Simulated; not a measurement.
**Two runs on C**

System: C (P6/mmm, 2 atoms in the cell).
Method of run 1: Kohn-Sham DFT of a periodic cell, PBE, built-in PAW, no spin polarisation.

The structure derives from a Materials Project entry. Text and figures count atoms from 1; the logs count them from 0 in places.

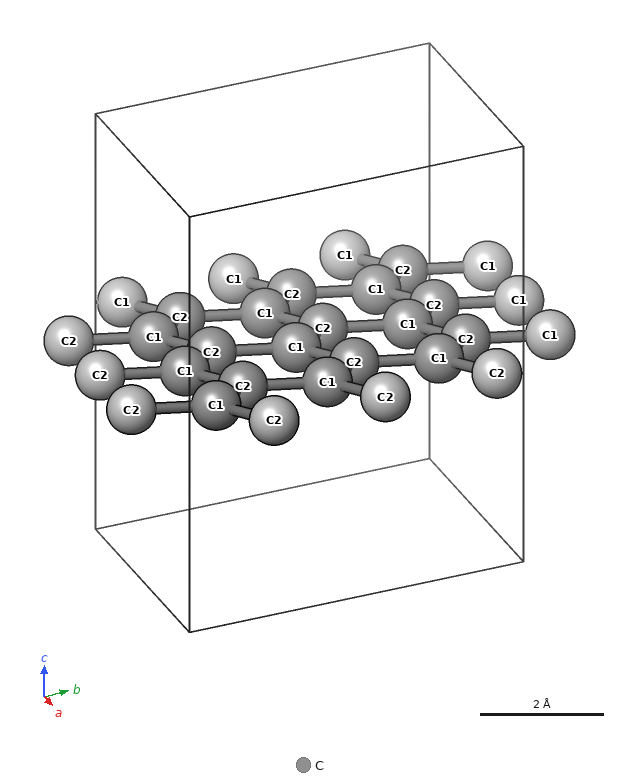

**Figure 1.** The structure as given in the input (ball-and-stick view of the 3 × 3 repeat of the cell, with the vacuum cut short, seen slightly off an axis; neighbours outside the cell are drawn fainter; atoms are numbered from 1 in the order of the input). An atom can appear more than once, as a periodic image.

### Input file, run 1
```yaml
crystal:
  lattice:
    - [2.4561701622, 0.0, 0.0]
    - [-1.2280850811, 2.1271057565, 0.0]
    - [0.0, 0.0, 8.52380336]
  atoms:
    - { symbol: C, position: [0.6666666667, 0.3333333333, 0.0] }
    - { symbol: C, position: [0.3333333333, 0.6666666667, 0.0] }
hamiltonian:
  xc: pbe
  pseudopotentials: { kind: paw }
kpoints:
  mp_grid: { grid: [12, 12, 3] }
scf:
  occupations: { method: fermi_dirac, width: 0.05 }
output:
  forces: true
  stress: true
  eigenvalues: true
relax:
  f_tol: 0.01
  max_steps: 40
  cell: { stress_tol: 0.05 }
```

Command:
```bash
dft run input.yaml --threads 2 --pin off --max-ram 5632MiB --backend cpu --events-out ev --progress --plain --runs-dir out
```

Hardware: 2 threads of Arm Neoverse V2, 24 GiB of memory available, shared host.

### Output, shortened to warnings, some set-up lines, iterations and results (run 1)
```
Basis set: ecut = 420 eV, 839 PW (Γ), exchange–correlation on 36×36×120 points (8 copies of the dense FFT grid, shifted against one another)
Symmetry: 24 space group operations
k-points: 38 of 432
Initial density: superposition of atomic densities (neutral atoms: chi_scale 0, normalization atom), corrected by the library's trained network
[...]
SCF iter   1: F=—  HF=-501.878015 eV  |F-HF|=—  |Δ(HF+E_count)|=         —  Δρ=2.66e-3  dr2=2.82e-3  ethr=1.77e-3  ⟨swp⟩=6.3  Hψ=2347  notcnv=0
SCF iter   2: F=—  HF=-501.877513 eV  |F-HF|=—  |Δ(HF+E_count)|=   5.02e-4  Δρ=6.68e-4  dr2=1.47e-4  ethr=3.52e-5  ⟨swp⟩=2.8  Hψ=908  notcnv=0
SCF iter   3: F=—  HF=-501.877518 eV  |F-HF|=—  |Δ(HF+E_count)|=   5.00e-6  Δρ=6.14e-5  dr2=1.46e-6  ethr=1.84e-6  ⟨swp⟩=2.2  Hψ=591  notcnv=0
SCF iter   4: F=—  HF=-501.877545 eV  |F-HF|=—  |Δ(HF+E_count)|=   2.61e-5  Δρ=6.29e-6  dr2=9.03e-9  ethr=1.83e-8  ⟨swp⟩=2.3  Hψ=559  notcnv=0
SCF iter   5: F=-501.877545 eV  HF=-501.877545 eV  |F-HF|=5.21e-11  |Δ(HF+E_count)|=   5.64e-8  Δρ=6.08e-7  dr2=6.51e-11  ethr=1.13e-10  ⟨swp⟩=2.5  Hψ=452  notcnv=0
[... 19 lines ...]
SCF iter   2: F=—  HF=-501.880031 eV  |F-HF|=—  |Δ(HF+E_count)|=   1.68e-5  Δρ=2.42e-6  dr2=1.38e-9  ethr=7.99e-10  ⟨swp⟩=2.1  Hψ=459  notcnv=0
SCF iter   3: F=—  HF=-501.880031 eV  |F-HF|=—  |Δ(HF+E_count)|=   1.20e-9  Δρ=3.72e-7  dr2=4.66e-11  ethr=1.73e-11  ⟨swp⟩=2.2  Hψ=460  notcnv=0
SCF iter   4: F=-501.880031 eV  HF=-501.880031 eV  |F-HF|=2.05e-11  |Δ(HF+E_count)|=  6.94e-10  Δρ=4.20e-8  dr2=3.90e-13  ethr=1.00e-12  ⟨swp⟩=8.9  Hψ=1909  notcnv=0
SCF 4 converged in 4 iterations: F = -501.880031 eV  dr2 = 3.90e-13
relax step   4: F+E_penalty+E_count = -501.88003132 eV  Δ(F+E_penalty+E_count) = -4.776e-4 eV  max|allowed force component| = 2.776e-16 eV/Å  Δτ_max = 0.0000 Å  P = +0.020 …
basis re-selected at this cell: Δ(F+E_penalty+E_count) = -4.776e-4 eV, ΔP = +0.016 GPa vs the last step (what re-selecting the basis moved, of the pressure what is left beyond the Pulay correction that the steps carried, after the strain that the cell walked since its last selection, with what the …
SCF converged after 4 iterations
Free energy (F): -501.880031 eV
Harris-Foulkes:  -501.880031 eV  (|F-HF|=2.05e-11)
Internal energy: -501.878106 eV  (E = F + TS)
E sigma→0 (E₀):  -501.879069 eV
Entropy (-TS):   -0.001925 eV (-0.963 meV/atom)
Fermi energy:    0.184382 eV
--- Per-component energies (eV) ---
  E_band       = -71.702941
  E_kinetic    = 181.610674
  E_local      = -1196.945699  (includes V_loc(G=0)·N_el)
  E_nonlocal   = 54.570065
  E_hartree    = 510.694815
  E_xc         = -95.914091
  E_vxc        = -118.732547  (∫ρ·V_xc dr)
  E_paw        = -198.678077  (= ΣΔE_a)
  E_vpaw       = -13.595069  (= ΣTr[D̂ρ^β])
  E_aug_tail   = 0.000015  (compensation charges beyond the density's cutoff)
  E_ewald      = 242.784192
  E_smearing   = -0.001925  (= −TS)
  E_closure    = -0.000000  (closes the sum)
  Σ components = -501.880031   (vs F -501.880031, Δ=0.00e0)
--- Forces (eV/Å), atoms counted from 1 ---
  atom   1  C      0.00000000     0.00000000     0.00000000
  atom   2  C     -0.00000000    -0.00000000     0.00000000
  max |Σ_I F_I| component: 1.11e-16 eV/Å
--- Stress (GPa, compression-positive) ---
        0.031066       0.000000       0.000000
        0.000000       0.031066       0.000000
        0.000000       0.000000      -0.002249
  P = ⅓ Tr σ = 0.0200 GPa (0.200 kbar)
--- Relaxed structure (3 steps of the walk, 3 accepted, 1 SCFs on fresh bases) ---
  F+E_penalty+E_count = -501.88003132 eV   max|allowed force component| = 2.776e-16 eV/Å   (the final SCF, on the basis selected at the relaxed cell)
  cell:  # Å, volume = 44.8909 Å³
    - [2.4664603690432907, 0.0, 0.0]
    - [-1.2332301845216453, 2.136017337019031, 0.0]
    - [0.0, 0.0, 8.520776063326664]
  atoms:
    - { symbol: C, position: [0.6666666666666666, 0.3333333333333333, 0.0] }
    - { symbol: C, position: [0.3333333333333333, 0.6666666666666666, 0.0] }
```

The input of run 2 differs as follows (lines with − go, lines with + come):
```diff
-  occupations: { method: fermi_dirac, width: 0.05 }
+  occupations: { method: fixed }
+  max_iter: 80
```

How does run 2 compare with run 1?

The energy of run 2 (smearing taken to zero) is 0.48 meV per atom higher, which comes mainly from the change of smearing; a solver setting shouldn't move a converged energy. The number of SCF iterations is the same.

### Output, shortened to warnings, some set-up lines, iterations and results (run 2)
```
WARN: a fill by count may have filled part of one level: at k-index 37 the highest filled band, 0.184335 eV, and the lowest empty band, 0.184335 eV, stand 3.136e-15 eV apart, within the solve's uncertainty, 4.472e-6 eV. If they are one level, whatever splits it, however little, can move the result. A smearing (`scf.occupations.method` with a `width`) well over the split that the run's distortions …
Basis set: ecut = 420 eV, 839 PW (Γ), exchange–correlation on 36×36×120 points (8 copies of the dense FFT grid, shifted against one another)
Symmetry: 24 space group operations
k-points: 38 of 432
Initial density: superposition of atomic densities (neutral atoms: chi_scale 0, normalization atom), corrected by the library's trained network
[...]
SCF iter   1: F=—  HF=-501.875920 eV  |F-HF|=—  |Δ(HF+E_count)|=         —  Δρ=2.63e-3  dr2=2.75e-3  ethr=1.77e-3  ⟨swp⟩=5.0  Hψ=1922  notcnv=0  defer=66
SCF iter   2: F=—  HF=-501.875467 eV  |F-HF|=—  |Δ(HF+E_count)|=   4.53e-4  Δρ=1.17e-3  dr2=3.17e-4  ethr=3.44e-5  ⟨swp⟩=2.7  Hψ=795  notcnv=0  defer=76
SCF iter   3: F=—  HF=-501.875519 eV  |F-HF|=—  |Δ(HF+E_count)|=   5.17e-5  Δρ=2.34e-4  dr2=8.04e-6  ethr=3.97e-6  ⟨swp⟩=3.3  Hψ=559  notcnv=0  defer=76
SCF iter   4: F=—  HF=-501.875618 eV  |F-HF|=—  |Δ(HF+E_count)|=   9.91e-5  Δρ=2.09e-5  dr2=1.37e-7  ethr=1.00e-7  ⟨swp⟩=3.5  Hψ=558  notcnv=0  defer=73
SCF iter   5: F=-501.875619 eV  HF=-501.875619 eV  |F-HF|=2.11e-9  |Δ(HF+E_count)|=   1.12e-6  Δρ=1.46e-6  dr2=1.30e-9  ethr=1.71e-9  ⟨swp⟩=2.4  Hψ=494  notcnv=0  defer=73
[... 19 lines ...]
SCF iter   2: F=—  HF=-501.878105 eV  |F-HF|=—  |Δ(HF+E_count)|=   1.70e-5  Δρ=2.42e-5  dr2=5.98e-8  ethr=3.04e-9  ⟨swp⟩=1.9  Hψ=353  notcnv=0  defer=74
SCF iter   3: F=—  HF=-501.878106 eV  |F-HF|=—  |Δ(HF+E_count)|=   9.23e-7  Δρ=8.32e-7  dr2=1.00e-10  ethr=7.48e-10  ⟨swp⟩=2.2  Hψ=454  notcnv=0  defer=74
SCF iter   4: F=-501.878106 eV  HF=-501.878106 eV  |F-HF|=5.12e-11  |Δ(HF+E_count)|=  2.31e-10  Δρ=1.76e-7  dr2=3.83e-12  ethr=1.00e-12  ⟨swp⟩=10.9  Hψ=2161  notcnv=0
SCF 4 converged in 4 iterations: F = -501.878106 eV  dr2 = 3.83e-12
relax step   4: F+E_penalty+E_count = -501.87810591 eV  Δ(F+E_penalty+E_count) = -4.776e-4 eV  max|allowed force component| = 2.961e-16 eV/Å  Δτ_max = 0.0000 Å  P = +0.020 …
basis re-selected at this cell: Δ(F+E_penalty+E_count) = -4.776e-4 eV, ΔP = +0.017 GPa vs the last step (what re-selecting the basis moved, of the pressure what is left beyond the Pulay correction that the steps carried, after the strain that the cell walked since its last selection, with what the …
SCF converged after 4 iterations
Free energy (F): -501.878106 eV
Harris-Foulkes:  -501.878106 eV  (|F-HF|=5.12e-11)
Internal energy: -501.878106 eV  (E = F + TS)
E sigma→0 (E₀):  -501.878106 eV
Fermi energy:    0.184481 eV
--- Per-component energies (eV) ---
  E_band       = -71.702924
  E_kinetic    = 181.610670
  E_local      = -1196.945612  (includes V_loc(G=0)·N_el)
  E_nonlocal   = 54.570061
  E_hartree    = 510.694771
  E_xc         = -95.914091
  E_vxc        = -118.732547  (∫ρ·V_xc dr)
  E_paw        = -198.678076  (= ΣΔE_a)
  E_vpaw       = -13.595069  (= ΣTr[D̂ρ^β])
  E_aug_tail   = 0.000015  (compensation charges beyond the density's cutoff)
  E_ewald      = 242.784156
  E_smearing   = -0.000000  (= −TS)
  E_closure    = -0.000000  (closes the sum)
  Σ components = -501.878106   (vs F -501.878106, Δ=0.00e0)
--- Forces (eV/Å), atoms counted from 1 ---
  atom   1  C      0.00000000     0.00000000     0.00000000
  atom   2  C      0.00000000    -0.00000000     0.00000000
  max |Σ_I F_I| component: 7.40e-17 eV/Å
--- Stress (GPa, compression-positive) ---
        0.031075      -0.000000       0.000000
        0.000000       0.031075       0.000000
        0.000000       0.000000      -0.002246
  P = ⅓ Tr σ = 0.0200 GPa (0.200 kbar)
--- Relaxed structure (3 steps of the walk, 3 accepted, 1 SCFs on fresh bases) ---
  F+E_penalty+E_count = -501.87810591 eV   max|allowed force component| = 2.961e-16 eV/Å   (the final SCF, on the basis selected at the relaxed cell)
  cell:  # Å, volume = 44.8909 Å³
    - [2.466460338924769, 4.448538600588528e-35, 0.0]
    - [-1.2332301694623844, 2.136017310935626, 0.0]
    - [0.0, 0.0, 8.520775533929196]
  atoms:
    - { symbol: C, position: [0.6666666666666667, 0.33333333333333337, 0.0] }
    - { symbol: C, position: [0.33333333333333337, 0.6666666666666667, 0.0] }
```

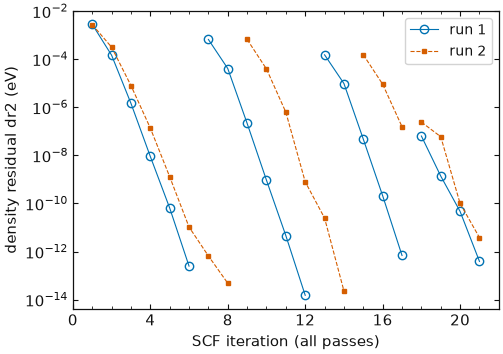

**Figure 2.** Convergence of the two runs: density residual dr2 against the SCF iteration. A break in a curve parts two SCF passes. Run 1 takes 21 iterations in all, and run 2 takes 21.

### The two runs side by side

```tsv
quantity	run 1	run 2
outcome	converged	converged
free energy per atom (eV)	−250.9400	−250.9391
energy per atom, smearing taken to zero (eV)	−250.9395	−250.9391
gap on the mesh (eV)	0.00	0.00
pressure (GPa)	0.02	0.02
largest force (eV/Å)	0.000	0.000
SCF iterations	21	21
irreducible k-points	38	38
wall time (shared host)	2 s	1.9 s
```

For run 2: The input was spoiled on purpose: fixed occupations whatever the gap (`scf.occupations`). It hardly changed the energy here: the run converged to that of the sound run within 1 meV per atom. Warnings: filled and empty bands overlap.
